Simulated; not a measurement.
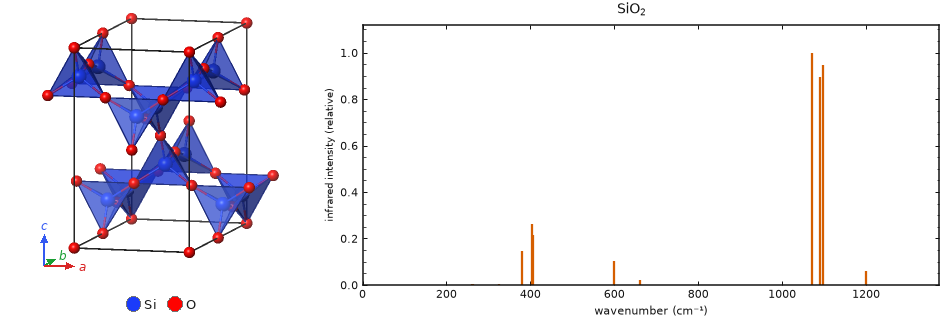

The picture above shows the infrared spectrum of the zone-centre phonons for SiO₂, space group Imma (No. 74). The spectrum is scaled to its strongest line. These are zero-field (TO) frequencies; inactive modes don't show. Modes with imaginary frequency are left out of the spectrum. The conventional cell is drawn beside the plot.

Structure:
```cif
data_structure
_symmetry_space_group_name_H-M 'P 1'
_symmetry_Int_Tables_number 1
_cell_length_a 7.0529
_cell_length_b 7.0529
_cell_length_c 7.0529
_cell_angle_alpha 136.178
_cell_angle_beta 94.475
_cell_angle_gamma 101.566
_cell_volume 224.80
loop_
_atom_site_label
_atom_site_type_symbol
_atom_site_fract_x
_atom_site_fract_y
_atom_site_fract_z
_atom_site_occupancy
Si1 Si 0.92914 0.84466 0.08448 1
Si2 Si 0.73983 0.15534 0.58448 1
Si3 Si 0.07086 0.15534 0.91552 1
Si4 Si 0.26017 0.84466 0.41552 1
O1 O 0.13099 0.88099 0.25000 1
O2 O 0.86901 0.11901 0.75000 1
O3 O 0.79176 0.50000 0.79176 1
O4 O 0.20824 0.00000 0.70824 1
O5 O 0.20824 0.50000 0.20824 1
O6 O 0.79176 0.00000 0.29176 1
O7 O 0.00000 0.00000 0.00000 1
O8 O 0.50000 0.00000 0.50000 1
```

Calculation: infrared-active and silent optical phonons at the zone centre of an insulator with atoms at rest in the given cell, intensity summed over the level, zero macroscopic field, imaginary frequencies are negative; PAW. Level: PBEsol, no spin polarisation.

- wave cutoff: 420 eV
- k mesh: 6×6×6
- occupations: fixed
- pressure: 0 GPa

Q: Which are the strongest infrared lines?

A: The strongest infrared line is at 1070.2 cm⁻¹, followed by 1096.8 (95 % of it), 1090.4 (89 % of it) and 404.7 (26 % of it).

The PBEsol phonon run behind this took 11 min (wall time) on 4 threads of Arm Neoverse V2, with a peak memory of 4.2 GiB. Launch command: `dft run input.yaml --threads 4 --pin off --max-ram 12288MiB --backend cpu --events-out ev --progress --plain --runs-dir out`. The host was shared, so the time is rough. The program was a development build.
